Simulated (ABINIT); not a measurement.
# CuO (Tenorite) (Cc) in ABINIT: further runs, part 2 of 2

ABINIT 10.8.3 (patched build). Earlier steps stand in the parts before.

## Step 4: Single point, LDA

File run.abi:

```
pp_dirpath "./"
pseudos "Cu.upf, O.upf"

acell 5.4877344662 5.4877344662 9.6982634442
rprim
     0.8073908068    -0.5900170210     0.0000000000
     0.8073908068     0.5900170210     0.0000000000
    -0.1676807457     0.0000000000     0.9858413501
ntypat 2
znucl 29 8
natom 4
typat 1 1 2 2
xred
     0.4968000000     0.0032000000     0.5000000000
     0.0032000000     0.4968000000     0.0000000000
     0.4056000000     0.5714000000     0.7537000000
     0.5714000000     0.4056000000     0.2537000000
chkprim 0
chksymtnons 0
tolsym 1.0e-6

ecut 46.0

kptopt 1
ngkpt 8 8 4
nshiftk 1
shiftk 0.0 0.0 0.0

ixc 7

nband 30
occopt 3
tsmear 0.05 eV

nstep 100
tolvrs 1.0e-10

iomode 3
prtwf 0
prteig 0
prtebands 0
enunit 1
prtden 1
prtvha 1
prtvclmb 1
prtpot 1
prtelf 1
```

Potentials or basis: PseudoDojo NC SR LDA v0.4.1 standard.

Launch:

```sh
$ mpirun --bind-to none -np 4 abinit run.abi > log 2>&1
```

run.abo:

```text
.Version 10.8.3 of ABINIT
 Symmetries : space group Cc (#  9); Bravais mC (1-face-center monocl.)
================================================================================
 Values of the parameters that define the memory need of the present run
     intxc =       0    ionmov =       0      iscf =       7    lmnmax =       6
     lnmax =       6     mgfft =      60  mpssoang =       3    mqgrid =    3001
     natom =       4  nloc_mem =       1    nspden =       1   nspinor =       1
    nsppol =       1      nsym =       2    n1xccc =    2501    ntypat =       2
    occopt =       3   xclevel =       1
       mpw =        4107          nfft =       77760          nkpt =          78
================================================================================
================================================================================

--------------------------------------------------------------------------------
------------- Echo of variables that govern the present computation ------------
--------------------------------------------------------------------------------
 -outvars: echo values of preprocessed input variables --------
            acell      5.4877344662E+00  5.4877344662E+00  9.6982634442E+00 Bohr
              amu      6.35460000E+01  1.59994000E+01
          chkprim           0
      chksymtnons           0
             ecut      4.60000000E+01 Hartree
           enunit           1
                       outvar_i_n : Printing only first  50 k-points.
              ixc           7
                       outvar_i_n : Printing only first  50 k-points.
         kptrlatt        8    0    0      0    8    0      0    0    4
          kptrlen      3.87930538E+01
            natom           4
            nband          30
            ngfft          36      36      60
             nkpt          78
            nstep         100
             nsym           2
           ntypat           2
                       prtocc : prtvol=0, do not print more k-points.
           occopt           3
        prtebands           0
           prteig           0
           prtelf           1
           prtpot           1
         prtvclmb           1
           prtvha           1
            prtwf           0
            rprim      8.0739080680E-01 -5.9001702100E-01  0.0000000000E+00
                       8.0739080680E-01  5.9001702100E-01  0.0000000000E+00
                      -1.6768074570E-01  0.0000000000E+00  9.8584135010E-01
          spgroup           9
           tolsym      1.00000000E-06
           tolvrs      1.00000000E-10
           tsmear      1.83746611E-03 Hartree
            typat      1  1  2  2
                       outvars : Printing only first  50 k-points.
           xangst      7.4204782201E-01 -8.4573423939E-01  2.5297181947E+00
                       1.1723249992E+00  8.4573423939E-01  0.0000000000E+00
                       1.6421232316E+00  2.8408171979E-01  3.8132972067E+00
                       2.0724004088E+00 -2.8408171979E-01  1.2835790120E+00
            xcart      1.4022671559E+00 -1.5982060877E+00  4.7804745637E+00
                       2.2153731791E+00  1.5982060877E+00  0.0000000000E+00
                       3.1031631726E+00  5.3683664779E-01  7.2060873574E+00
                       3.9162691958E+00 -5.3683664779E-01  2.4256127936E+00
             xred      4.9680000000E-01  3.2000000000E-03  5.0000000000E-01
                       3.2000000000E-03  4.9680000000E-01  0.0000000000E+00
                       4.0560000000E-01  5.7140000000E-01  7.5370000000E-01
                       5.7140000000E-01  4.0560000000E-01  2.5370000000E-01
            znucl       29.00000    8.00000

================================================================================

 chkinp: Checking input parameters for consistency.

================================================================================
[... 110 lines left out ...]
...

 Integrated electronic density in atomic spheres:
 ------------------------------------------------
 Atom  Sphere_radius  Integrated_density
    1        2.00000         17.30378723
    2        2.00000         17.30378723
    3        2.00000          6.16876170
    4        2.00000          6.16876170
================================================================================

 ----iterations are completed or convergence reached----

 Mean square residual over all n,k,spin=   83.087E-09; max=  12.722E-05
 reduced coordinates (array xred) for    4 atoms
       0.496800000000      0.003200000000      0.500000000000
       0.003200000000      0.496800000000      0.000000000000
       0.405600000000      0.571400000000      0.753700000000
       0.571400000000      0.405600000000      0.253700000000
 rms dE/dt=  5.6484E-02; max dE/dt=  6.7487E-02; dE/dt below (all hartree)
    1       0.030232793343      0.067487091720     -0.057458053749
    2       0.067487091720      0.030232793343     -0.057458053749
    3      -0.082749817860     -0.014970180711      0.057454238801
    4      -0.014970180711     -0.082749817860      0.057454238801

 cartesian coordinates (angstrom) at end:
    1      0.74204782201009    -0.84573423938773     2.52971819471002
    2      1.17232499922203     0.84573423938773     0.00000000000000
    3      1.64212323155057     0.28408171979434     3.81329720670589
    4      2.07240040876251    -0.28408171979434     1.28357901199587

 cartesian forces (hartree/bohr) at end:
    1     -0.01102748091597    -0.00575292567710     0.00413380757938
    2     -0.01102748091597     0.00575292567710     0.00413380757938
    3      0.01102748091597    -0.01046674429323    -0.00413380757938
    4      0.01102748091597     0.01046674429323    -0.00413380757938
 frms,max,avg= 8.3669617E-03 1.1027481E-02   6.405E-09  0.000E+00  2.006E-07 h/b

 cartesian forces (eV/Angstrom) at end:
    1     -0.56705586813960    -0.29582733255468     0.21256893242514
    2     -0.56705586813960     0.29582733255468     0.21256893242514
    3      0.56705586813960    -0.53822163166911    -0.21256893242514
    4      0.56705586813960     0.53822163166911    -0.21256893242514
 frms,max,avg= 4.3024647E-01 5.6705587E-01   3.293E-07  0.000E+00  1.032E-05 e/A
 length scales=  5.487734466200  5.487734466200  9.698263444200 bohr
              =  2.903984017030  2.903984017030  5.132099996523 angstroms
 Fermi (or HOMO) energy (eV) =   6.53635   Average Vxc (eV)= -12.88339
 Eigenvalues (   eV  ) for nkpt=  78  k points:
 kpt#   1, nband= 30, wtk=  0.00391, kpt=  0.0000  0.0000  0.0000 (reduced coord)
-105.17143 -105.17072  -63.18664  -63.18663  -63.15090  -63.14184  -62.73509  -62.73464
 -13.11626  -11.72346   -1.71706    0.91461    1.29600    3.16097    3.22778    3.30422
   3.52442    3.79394    3.85737    4.07508    4.27202    4.39743    4.47438    4.96520
   6.75713    7.44081    8.20790   12.44852   14.50804   19.63665
 prteigrs : prtvol=0 or 1, do not print more k-points.

--- !EnergyTerms
iteration_state     : {dtset: 1, }
comment             : Components of total free energy in Hartree
kinetic             :  1.95800333831949E+02
hartree             :  1.35120719474541E+02
xc                  : -5.41854907137219E+01
Ewald energy        : -2.48309193655790E+02
psp_core            :  1.02191544816055E+01
local_psp           : -3.77987697480692E+02
non_local_psp       : -7.25167010581059E+01
internal            : -4.11858875120214E+02
'-kT*entropy'       : -6.47164278699383E-04
total_energy        : -4.11859522284493E+02
total_energy_eV     : -1.12072685399686E+04
band_energy         : -4.15033906708883E+01
...

 Cartesian components of stress tensor (hartree/bohr^3)
  sigma(1 1)=  3.63110698E-04  sigma(3 2)=  0.00000000E+00
  sigma(2 2)=  1.99681715E-04  sigma(3 1)=  4.69006455E-06
  sigma(3 3)=  4.21897520E-04  sigma(2 1)=  0.00000000E+00

-Cartesian components of stress tensor (GPa)         [Pressure= -9.6569E+00 GPa]
- sigma(1 1)=  1.06830856E+01  sigma(3 2)=  0.00000000E+00
- sigma(2 2)=  5.87483889E+00  sigma(3 1)=  1.37986463E-01
- sigma(3 3)=  1.24126536E+01  sigma(2 1)=  0.00000000E+00

== END DATASET(S) ==============================================================
================================================================================

 -outvars: echo values of variables after computation  --------
            acell      5.4877344662E+00  5.4877344662E+00  9.6982634442E+00 Bohr
           etotal     -4.1185952228E+02
            fcart     -1.1027480916E-02 -5.7529256771E-03  4.1338075794E-03
                      -1.1027480916E-02  5.7529256771E-03  4.1338075794E-03
                       1.1027480916E-02 -1.0466744293E-02 -4.1338075794E-03
                       1.1027480916E-02  1.0466744293E-02 -4.1338075794E-03
            rprim      8.0739080680E-01 -5.9001702100E-01  0.0000000000E+00
                       8.0739080680E-01  5.9001702100E-01  0.0000000000E+00
                      -1.6768074570E-01  0.0000000000E+00  9.8584135010E-01
           strten      3.6311069843E-04  1.9968171523E-04  4.2189751995E-04
                       0.0000000000E+00  4.6900645474E-06  0.0000000000E+00
           xangst      7.4204782201E-01 -8.4573423939E-01  2.5297181947E+00
                       1.1723249992E+00  8.4573423939E-01  0.0000000000E+00
                       1.6421232316E+00  2.8408171979E-01  3.8132972067E+00
                       2.0724004088E+00 -2.8408171979E-01  1.2835790120E+00
             xred      4.9680000000E-01  3.2000000000E-03  5.0000000000E-01
                       3.2000000000E-03  4.9680000000E-01  0.0000000000E+00
                       4.0560000000E-01  5.7140000000E-01  7.5370000000E-01
                       5.7140000000E-01  4.0560000000E-01  2.5370000000E-01
 Calculation completed.
```

It took 1.8 min on 4 MPI ranks of Arm Neoverse V2, shared host; peak memory 0.4 GiB.

Results:

| Quantity | Value |
| --- | --- |
| Free energy | -11207.2685 eV |
| Pressure | -9.7 GPa |
| Largest force | 0.810 eV/Å |
| Band gap on the k mesh | none (metal or under the smearing width) |
| Valence electrons inside the program's atomic spheres | Cu 17.30; O 6.17 |

Forces in eV/Å, atoms in the order of the input:
```
Cu  -0.567 -0.296  0.213
Cu  -0.567  0.296  0.213
O    0.567 -0.538 -0.213
O    0.567  0.538 -0.213
```

Stress tensor (GPa, compression positive):
```
-10.68   0.00  -0.14
  0.00  -5.87   0.00
 -0.14   0.00 -12.41
```

Levels at points of the mesh, in eV from the Fermi level:
| k point | band 23 | band 24 | band 25 | band 26 | band 27 | band 28 |
| --- | --- | --- | --- | --- | --- | --- |
| (0.00, 0.00, 0.00) | -2.06 | -1.57 | 0.22 | 0.90 | 1.67 | 5.91 |
| (0.50, 0.00, 0.00) | -1.44 | -1.32 | -0.06 | 0.27 | 4.70 | 6.15 |
| (0.50, 0.50, 0.00) | -1.67 | -1.13 | -0.59 | 1.05 | 3.22 | 6.82 |
| (0.00, 0.00, 0.50) | -1.42 | -1.42 | 0.22 | 0.22 | 3.85 | 3.85 |
| (0.50, 0.00, 0.50) | -1.66 | -1.52 | -0.08 | 0.73 | 4.99 | 6.34 |
| (0.50, 0.50, 0.50) | -1.21 | -1.21 | -0.43 | -0.43 | 5.08 | 5.08 |

The maps below are laid out on the conventional cell.

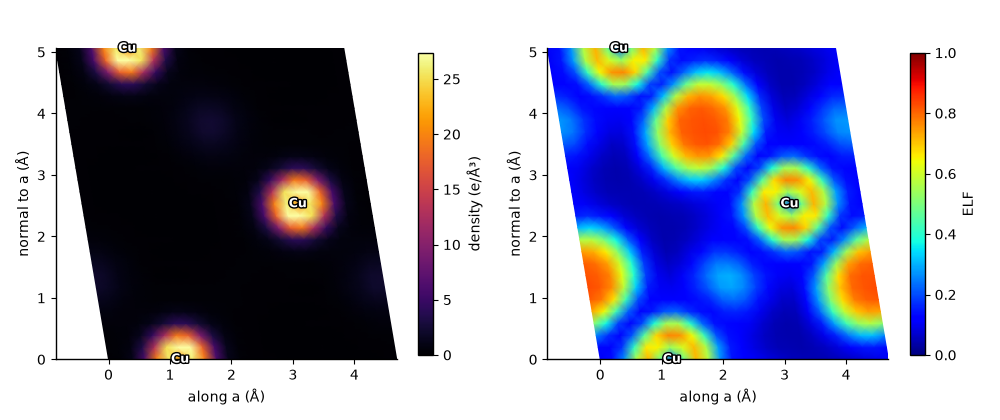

Density (left) and ELF (right) in the ac plane at y = 0.247 (fractional), which holds Cu. Only atoms in the plane are labelled. Both are smooth pseudo-fields of the valence electrons: close to the nuclei they are not physical.

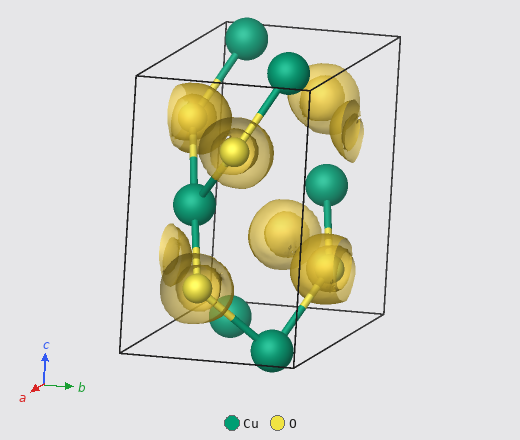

Surface of ELF = 0.79, just under the lower of the main maxima, in one cell; it is cut at the cell's faces.

ELF peaks at 0.85 in the shell around O, 0.6 Å from O.

Caveat: the run has no spin polarisation, which matters if the crystal is magnetic; semilocal functionals often make such compounds metallic where correlation or magnetic order opens a gap, which also shifts bond lengths.

## Step 5: Single point, LDA

File run.abi:

```
# Pseudopotentials
pp_dirpath "./"
pseudos "Cu.upf, O.upf"

# Structure
acell 3*1.0 Angstrom
rprim
     2.3446500000    -1.7134000000     0.0000000000
     2.3446500000     1.7134000000     0.0000000000
    -0.8605543552     0.0000000000     5.0594363927
ntypat 2
znucl 29 8
natom 4
typat 1 1 2 2
xcart
     0.7420478224    -0.8457342400     2.5297181964
     1.1723250000     0.8457342400     0.0000000000
     1.6421232325     0.2840817200     3.8132972092
     2.0724004101    -0.2840817200     1.2835790128 Angstrom
chkprim 0
chksymtnons 0
tolsym 1.0e-6

# Plane-wave basis
ecut 46.0

# k points
kptopt 1
ngkpt 8 8 4
nshiftk 1
shiftk 0.0 0.0 0.0

# Exchange and correlation
ixc 7

# Bands and occupations
nband 30
occopt 3
tsmear 0.05 eV

# SCF cycle
nstep 100
tolvrs 1.0e-10

# Output
iomode 3
prtwf 0
prtden 0
prteig 0
prtebands 0
enunit 2
```

Potentials or basis: PseudoDojo NC SR LDA v0.4.1 standard.

Launch:

```sh
$ mpirun --bind-to none -np 4 abinit run.abi > log 2>&1
```

run.abo:

```text
.Version 10.8.3 of ABINIT
 Symmetries : space group Cc (#  9); Bravais mC (1-face-center monocl.)
================================================================================
 Values of the parameters that define the memory need of the present run
     intxc =       0    ionmov =       0      iscf =       7    lmnmax =       6
     lnmax =       6     mgfft =      60  mpssoang =       3    mqgrid =    3001
     natom =       4  nloc_mem =       1    nspden =       1   nspinor =       1
    nsppol =       1      nsym =       2    n1xccc =    2501    ntypat =       2
    occopt =       3   xclevel =       1
       mpw =        4107          nfft =       77760          nkpt =          78
================================================================================
================================================================================

--------------------------------------------------------------------------------
------------- Echo of variables that govern the present computation ------------
[... 249 lines left out ...]
 -outvars: echo values of variables after computation  --------
            acell      1.8897261259E+00  1.8897261259E+00  1.8897261259E+00 Bohr
           etotal     -4.1185952228E+02
            fcart     -1.1027480824E-02 -5.7529256110E-03  4.1338075326E-03
                      -1.1027480824E-02  5.7529256110E-03  4.1338075326E-03
                       1.1027480824E-02 -1.0466744400E-02 -4.1338075326E-03
                       1.1027480824E-02  1.0466744400E-02 -4.1338075326E-03
            rprim      2.3446500000E+00 -1.7134000000E+00  0.0000000000E+00
                       2.3446500000E+00  1.7134000000E+00  0.0000000000E+00
                      -8.6055435520E-01  0.0000000000E+00  5.0594363927E+00
           strten      3.6311071017E-04  1.9968172404E-04  4.2189753311E-04
                       0.0000000000E+00  4.6900627683E-06  0.0000000000E+00
           xangst      7.4204782240E-01 -8.4573424000E-01  2.5297181964E+00
                       1.1723250000E+00  8.4573424000E-01  0.0000000000E+00
                       1.6421232325E+00  2.8408172000E-01  3.8132972091E+00
                       2.0724004101E+00 -2.8408172000E-01  1.2835790128E+00
             xred      4.9680000000E-01  3.2000000000E-03  5.0000000000E-01
                       3.2000000000E-03  4.9680000000E-01  0.0000000000E+00
                       4.0560000000E-01  5.7140000000E-01  7.5369999999E-01
                       5.7140000000E-01  4.0560000000E-01  2.5369999999E-01
 Calculation completed.
```

It took 93 s on 4 MPI ranks of Intel Xeon Platinum 8488C (Sapphire Rapids), shared host; peak memory 0.4 GiB.

What came out:

| Item | Value |
| --- | --- |
| Free energy | -11207.2685 eV |
| Pressure | -9.7 GPa |
| Largest force | 0.810 eV/Å |
| Band gap on the k mesh | none (metal or under the smearing width) |
| Valence electrons inside the program's atomic spheres | Cu 17.30; O 6.17 |

Forces in eV/Å, atoms in the order of the input:
```
Cu  -0.567 -0.296  0.213
Cu  -0.567  0.296  0.213
O    0.567 -0.538 -0.213
O    0.567  0.538 -0.213
```

Stress tensor (GPa, compression positive):
```
-10.68   0.00  -0.14
  0.00  -5.87   0.00
 -0.14   0.00 -12.41
```

Caveat: the run has no spin polarisation, which matters if the crystal is magnetic; semilocal functionals often make such compounds metallic where correlation or magnetic order opens a gap, which also shifts bond lengths. With open d or f shells a metallic result of LDA can be an artefact of self-interaction; +U or a hybrid may open a gap.

## Step 6: Single point, LDA

File run.abi:

```
# Pseudopotentials
pp_dirpath "./"
pseudos "Cu.upf, O.upf"

# Structure
acell 3*1.0
rprim
     4.4307463581    -3.2378567419     0.0000000000
     4.4307463581     3.2378567419     0.0000000000
    -1.6262120467     0.0000000000     9.5609491272
ntypat 2
znucl 29 8
natom 4
typat 1 1 2 2
xred
     0.4968000000     0.0032000000     0.5000000000
     0.0032000000     0.4968000000     0.0000000000
     0.4056000000     0.5714000000     0.7537000000
     0.5714000000     0.4056000000     0.2537000000
chkprim 0
chksymtnons 0
tolsym 1.0e-6

# Plane-wave basis
ecut 46.0

# k points
kptopt 1
ngkpt 8 8 4
nshiftk 1
shiftk 0.0 0.0 0.0

# Exchange and correlation
ixc 7

# Bands and occupations
nband 30
occopt 3
tsmear 0.00183747

# SCF cycle
nstep 100
tolvrs 1.0e-10

# Output
iomode 3
prtwf 0
prtden 0
prteig 0
prtebands 0
```

Potentials or basis: PseudoDojo NC SR LDA v0.4.1 standard.

Launch:

```sh
$ mpirun --bind-to none -np 4 abinit run.abi > log 2>&1
```

Run time: 1.7 min. Hardware: 4 MPI ranks of Arm Neoverse V2, shared host; peak memory 0.4 GiB.

Results (log left out):

```
Free energy                                           : -11207.2685 eV
Pressure                                              : -9.7 GPa
Largest force                                         : 0.810 eV/Å
Band gap on the k mesh                                : none (metal or under the smearing width)
Valence electrons inside the program's atomic spheres : Cu 17.30; O 6.17
```

Forces in eV/Å, atoms in the order of the input:
```
Cu  -0.567 -0.296  0.213
Cu  -0.567  0.296  0.213
O    0.567 -0.538 -0.213
O    0.567  0.538 -0.213
```

Stress tensor (GPa, compression positive):
```
-10.68   0.00  -0.14
  0.00  -5.87   0.00
 -0.14   0.00 -12.41
```

Levels at points of the mesh, in eV from the Fermi level:
```csv
k point,band 22,band 23,band 24,band 25,band 26,band 27,band 28,band 29
"(0.00, 0.00, 0.00)",-2.14,-2.06,-1.57,0.22,0.90,1.67,5.91,7.97
"(0.50, 0.00, 0.00)",-1.51,-1.44,-1.32,-0.06,0.27,4.70,6.15,6.79
"(0.50, 0.50, 0.00)",-2.04,-1.67,-1.13,-0.59,1.05,3.22,6.82,8.37
"(0.00, 0.00, 0.50)",-2.16,-1.42,-1.42,0.22,0.22,3.85,3.85,11.49
"(0.50, 0.00, 0.50)",-2.06,-1.66,-1.52,-0.08,0.73,4.99,6.34,7.92
"(0.50, 0.50, 0.50)",-1.58,-1.21,-1.21,-0.43,-0.43,5.08,5.08,8.77
```

Caveat: the run has no spin polarisation, which matters if the crystal is magnetic; semilocal functionals often make such compounds metallic where correlation or magnetic order opens a gap, which also shifts bond lengths.
